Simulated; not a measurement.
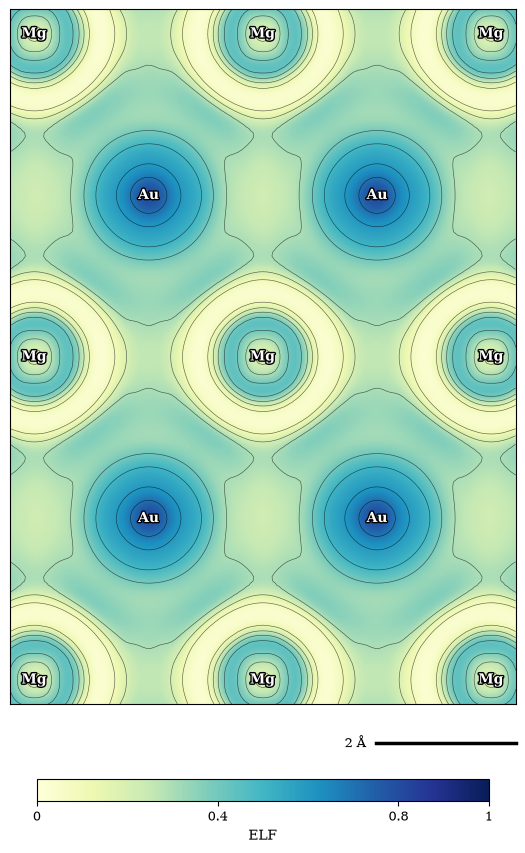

MgAu. Electron localisation function on the (101) plane of the conventional cell.

Space group Pm-3m; computed without spin polarisation.

All numbers below come from DFT, r2SCAN, PAW with the program's default frozen-core files, scalar-relativistic; relaxation of cell and atoms.

In a PAW calculation such maps are meaningful between the atoms, not at the nuclei.

Q: Read the bonding off the picture.

A:
- The section cuts through Mg and Au sites.
- Mg–Au (2.83 Å): the ELF is about 0.35 at the midpoint.
- The features right at Au lie inside the PAW spheres, where the map follows smoothed inner orbitals and isn't to be read closely.

Cost: the r2SCAN relaxation behind this (2 atoms in its input) took 28 s of wall time on one thread of Arm Neoverse V2, with a peak memory of 0.44 GiB. The host was shared, and the program was a development build.
